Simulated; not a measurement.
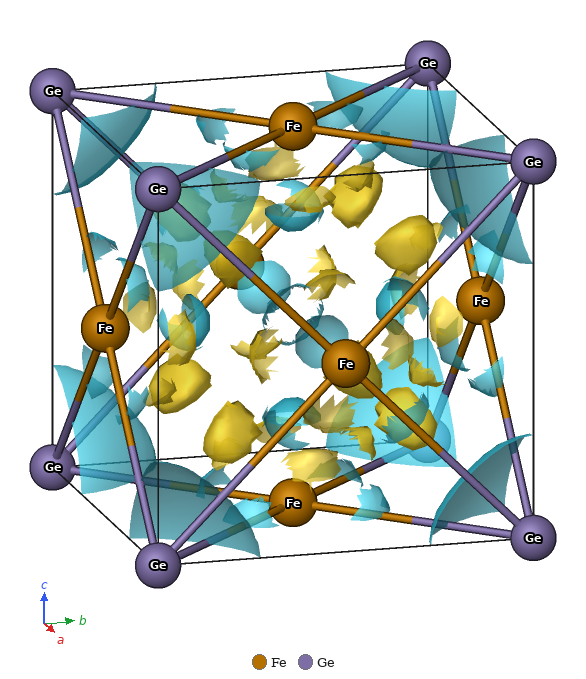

Figure. Fe3Ge. Density of the crystal less the sum of free-atom densities: yellow surfaces at +0.03 and cyan ones at −0.03 e/Å³, in the conventional cell seen slightly off an axis (the regions close to the nuclei are left out). Cores are masked to 0.9 Å (Fe) and 0.8 Å (Ge).

Space group Pm-3m; the calculation finds a residual pressure of about −3 GPa at this fixed cell; spin-polarised. Net moment 6.5 μB in the 4-atom cell of the calculation; other magnetic orders weren't tried. The cell comes from a database of computed structures, not from a measurement.

These are results of DFT PBE, scalar-relativistic, plane waves, PAW, not measurements.

Core electrons are frozen (PAW), so the fields are smoothed inside the atomic spheres.

```
Fe Ge
1.0
     3.66050    0.00000    0.00000
     0.00000    3.66050    0.00000
     0.00000    0.00000    3.66050
Fe Ge
3 1
Cartesian
  0.0000 1.8303 1.8303
  1.8303 1.8303 0.0000
  1.8303 0.0000 1.8303
  0.0000 0.0000 0.0000
```

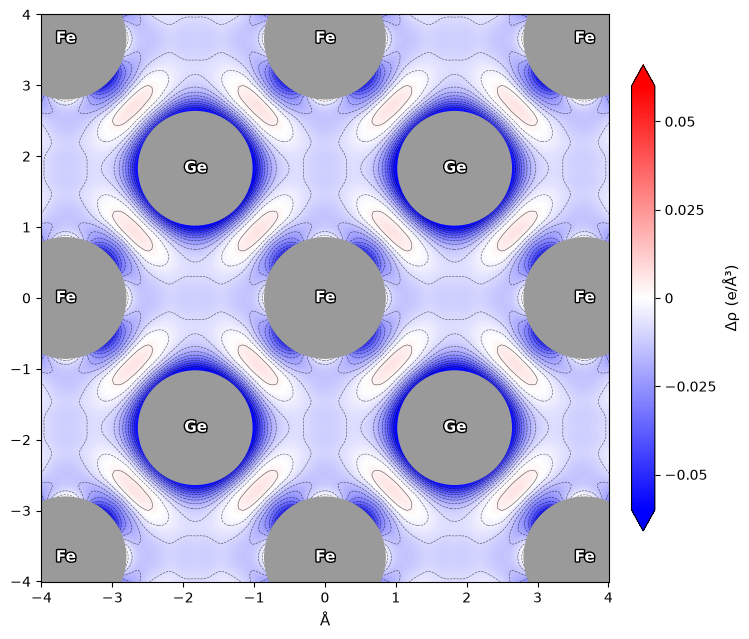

The same field as a map on the (100) plane of the conventional cell, with grey discs over the atomic cores.

**Read the map: where is density gained and where lost?**

Fe–Fe (2.59 Å): Δρ is +0.03 e/Å³ at the midpoint (this contact isn't in the plane drawn).
Fe–Ge (2.59 Å): Δρ is +0.006 e/Å³ at the midpoint.
Over the whole cell, outside the masked cores, the largest gain lies at the edge of the masked core of Fe, and the largest loss lies at the edge of the masked core of Ge.
In all about 0.15 e an atom is rearranged against the free atoms.
Bader charges: Fe +0.09 and Ge −0.27 e. Among metals such charges hang on how the charge between the atoms is shared out.

Timing: the run behind this (4 atoms in its input) took 42 s of wall time on 2 threads of Arm Neoverse N1, with a peak memory of 0.51 GiB. Command: `dft run input.yaml --threads 2 --pin off --max-ram 4096MiB --backend cpu --events-out ev --progress --plain --runs-dir out`. The host was shared, and the program was a development build.
